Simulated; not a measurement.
Consider CaZn$_{2}$As$_{2}$.

The calculation's input:

```
crystal:
  lattice:
    - [4.162, 0.0, 0.0]
    - [-2.081, 3.6043977306, 0.0]
    - [0.0, 0.0, 7.01]
  atoms:
    - { symbol: As, position: [0.6666666667, 0.3333333333, 0.7417] }
    - { symbol: As, position: [0.3333333333, 0.6666666667, 0.2583] }
    - { symbol: Zn, position: [0.6666666667, 0.3333333333, 0.3697] }
    - { symbol: Zn, position: [0.3333333333, 0.6666666667, 0.6303] }
    - { symbol: Ca, position: [0.0, 0.0, 0.0] }
hamiltonian:
  xc: pbe
  pseudopotentials: { kind: paw }
kpoints:
  mp_grid: { grid: [7, 7, 4] }
scf:
  occupations: { method: fermi_dirac, width: 0.05 }
output:
  forces: true
  stress: true
  eigenvalues: true
  write_density: true
  write_potential: true
  elf: true
  volumetric_format: npy
```

Run with:

```sh
dft run input.yaml --threads 2 --pin off --max-ram 5120MiB --backend cpu --events-out ev --progress --plain --runs-dir out
```

Below, planes, directions and counts refer to the conventional cell (a = 4.16 Å, b = 4.16 Å, c = 7.01 Å, α = 90.00°, β = 90.00°, γ = 120.00°).

Space group P-3m1.

Level of theory: Kohn-Sham DFT of a periodic cell, PBE, built-in PAW.

What will maps of the valence pseudo-density and electron localisation function show?

Answer. Zn–As (2.53 Å): ρ at the midpoint is about 0.39 e/Å³; the ELF is about 0.55 at the midpoint.
Ca–As (3.01 Å): the density is about 0.17 e/Å³ at the midpoint, with its minimum of 0.15 e/Å³ about 1.4 Å from Ca; the ELF peaks at about 0.70 in the valence shell of As, 1.1 Å from its nucleus, and is about 0.35 at the midpoint.
Zn–As (2.61 Å): ρ at the midpoint is about 0.35 e/Å³, with its minimum of 0.29 e/Å³ about 1.1 Å from Zn; the ELF is about 0.50 at the midpoint.

Metal or insulator at this level of theory?

Answer. It is gapped, with a Kohn–Sham gap of 0.44 eV at the computed k-points (the band edges may lie off the mesh, which would make the gap smaller).

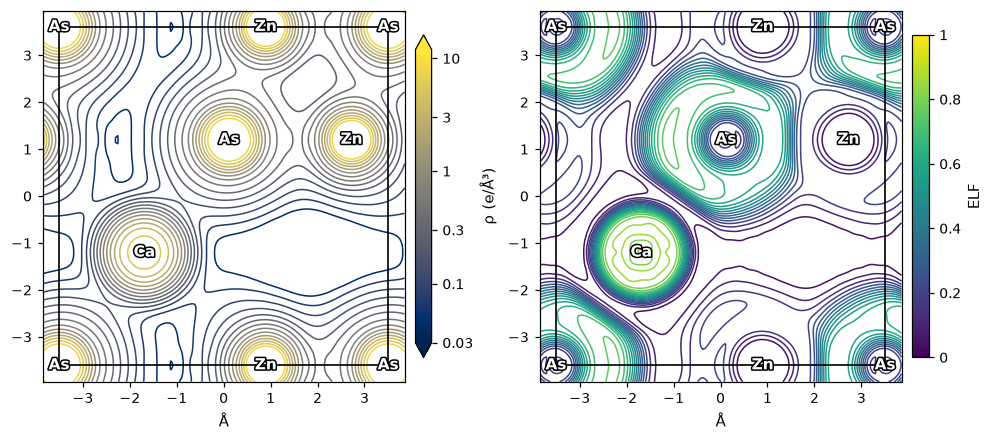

Computed valence pseudo-density and electron localisation function on the (110) plane of the conventional cell, in this order. 

Core electrons are frozen (PAW), and the valence fields are smoothed inside the atomic spheres.

Timing: the PBE single point behind this (5 atoms in its input) took 4.1 s of wall time on 2 threads of AMD EPYC 7B13 (Zen 3), with a peak memory of 0.5 GiB. The host was shared with other jobs. The program was a development build.
